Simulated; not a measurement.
The calculation's input:

```
crystal:
  lattice:
    - [0.0, 3.063, 3.063]
    - [3.063, 0.0, 3.063]
    - [3.063, 3.063, 0.0]
  atoms:
    - { symbol: Sb, position: [0.0, 0.0, 0.0] }
    - { symbol: Al, position: [0.25, 0.25, 0.25] }
hamiltonian:
  xc: revpbe
  pseudopotentials: { kind: paw }
kpoints:
  mp_grid: { grid: [8, 8, 8] }
scf:
  occupations: { method: fermi_dirac, width: 0.05 }
output:
  forces: true
  stress: true
  write_density: true
  write_potential: true
  elf: true
  volumetric_format: npy
relax:
  f_tol: 0.01
  max_steps: 40
  cell: { stress_tol: 0.05 }
```

Run with:

```sh
dft run input.yaml --threads 2 --pin off --max-ram 5120MiB --backend cpu --events-out ev --progress --plain --runs-dir out
```

Below, planes, directions and counts refer to the conventional cell (a = 6.26 Å, b = 6.26 Å, c = 6.26 Å, α = 90.00°, β = 90.00°, γ = 90.00°).

The fields are those of the relaxed geometry.

Space group F-43m.

Level of theory: the program Kohn-Sham DFT of a periodic cell, revPBE, built-in PAW.

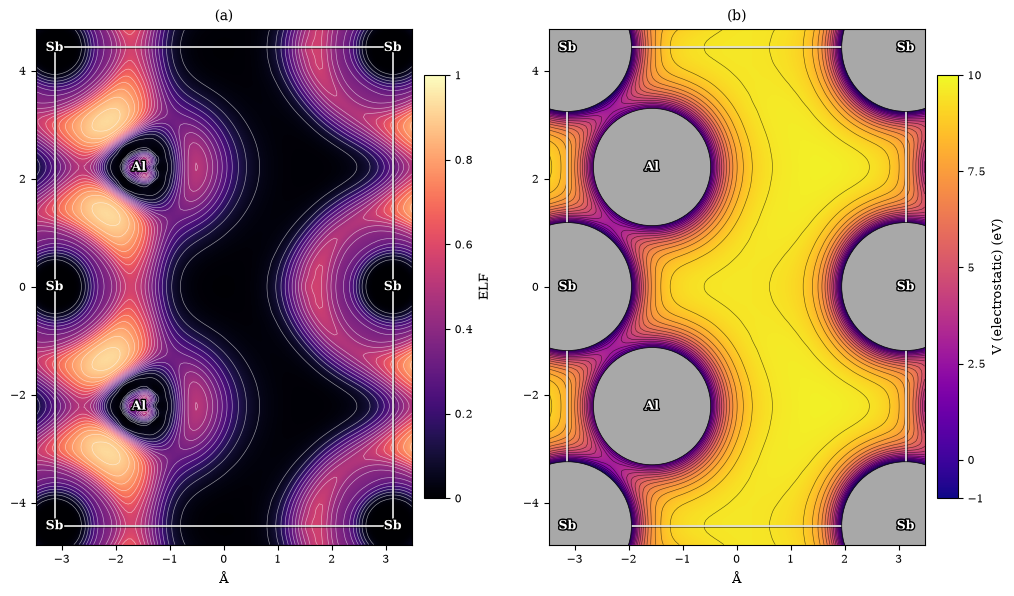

AlSb. (a) ELF; (b) electrostatic potential (local pseudopotential plus Hartree) felt by an electron on the (101) plane of the conventional cell. Grey discs cover the atomic cores in the potential map.

In a PAW calculation such maps are meaningful between the atoms, not at the nuclei.

What do the fields say about this system?

- The section cuts through Sb and Al sites.
- Al–Sb (2.71 Å): the ELF peaks at about 0.90 between the atoms: a covalent bond.
- Outside the cores the potential energy rises away from the atoms and is highest about 2.7 Å from the nearest atoms; its zero is arbitrary.

Does the calculation make it a metal, or give it a gap?

It is gapped, with a Kohn–Sham gap of 1.2 eV on the k-point mesh, an upper bound to the gap of this method.

Time and hardware: the revPBE cell relaxation behind this (2 atoms in its input) took 6 s on 2 threads of Arm Neoverse V1, with a peak memory of 0.34 GiB. The host was shared with other jobs. The program was a development build.
